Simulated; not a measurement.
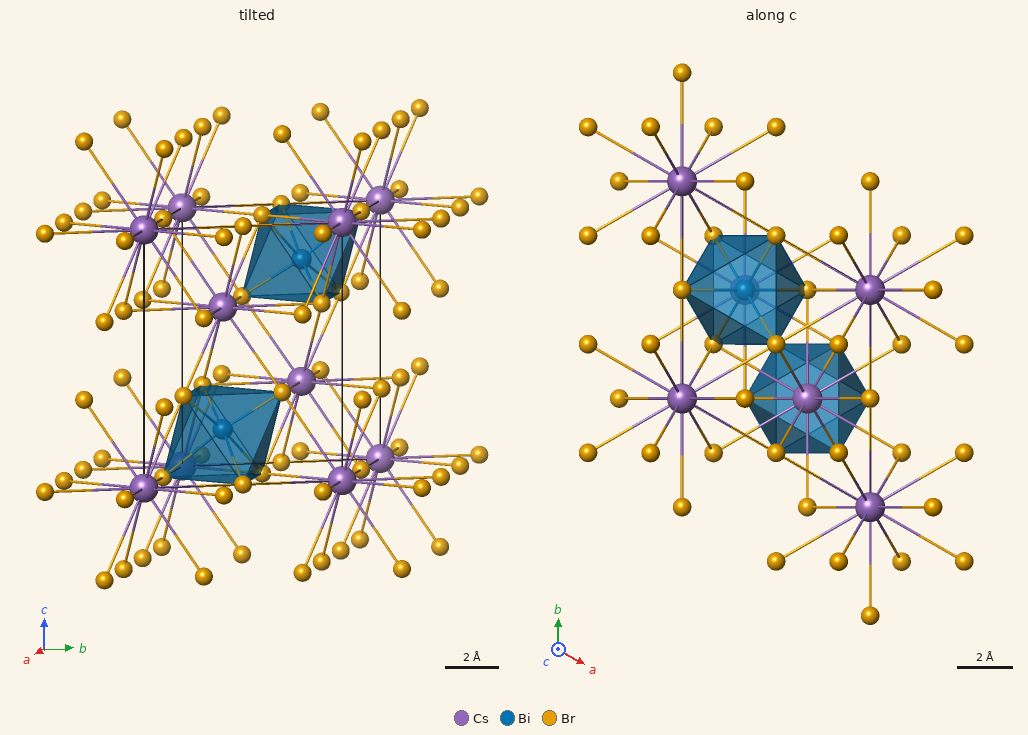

Drawn in the polyhedral manner and seen slightly off an axis and along the c axis. The conventional unit cell is drawn as a box. A few atoms beyond the faces are included.

Cs3Bi2Br9, space group P-3m1 (No. 164), a = 8.040 Å, b = 8.040 Å, c = 9.937 Å, α = 90.00°, β = 90.00°, γ = 120.00°. Origin of the cell: a structure listed in the Materials Project. Earlier steps of the study may have refined or changed the cell and positions. A calculation with the program used it as input.

This one geometry was computed with an electronic-structure code (DFT, plane waves, PAW) at five levels of theory: PBE, PBE with spin-orbit coupling, PBE0, r2SCAN and HSE06. It was relaxed beforehand with r2SCAN.

Question: How does the band gap change with the level of theory?

Answer: PBE with spin-orbit coupling: a gap of 1.71 eV, indirect; PBE: a gap of 2.54 eV, indirect, though the smallest direct gap is only 10 meV larger; r2SCAN: a gap of 2.88 eV, indirect, though the smallest direct gap is only 6 meV larger; HSE06: a gap of 3.23 eV, indirect, though the smallest direct gap is only 4 meV larger; PBE0: a gap of 3.88 eV, indirect, though the smallest direct gap is only 5 meV larger.

Question: Collect the results in a table.

Answer:
| level | cutoff (eV) | k-mesh of the run's cell | gap (eV) | pressure (GPa) |
| --- | --- | --- | --- | --- |
| PBE | 420 | 6×6×4 | 2.54 | 0.8 |
| PBE with spin-orbit coupling | 420 | 6×6×4 | 1.71 | 0.9 |
| PBE0 | 420 | 3×3×2 | 3.88 | 0.1 |
| r2SCAN | 500 | 6×6×4 | 2.88 | 0.0 |
| HSE06 | 420 | 3×3×2 | 3.23 | 0.2 |

Gaps are taken on the k-mesh, the band path or extra points of each run.

Time and hardware: 5 timed runs behind this (inputs of 14 atoms) took 9.8 s to 2.1 min of wall time each (median 27 s), on one NVIDIA H100 GPU, with 2 threads of AMD EPYC 7R13 (Zen 3). For example: r2SCAN single point, 9.8 s; PBE band structure, 21 s; HSE06 single point, 88 s; PBE0 single point, 2.1 min. Each time covers all that its run computed. The hosts were shared, so the times are rough. The program was a development build.
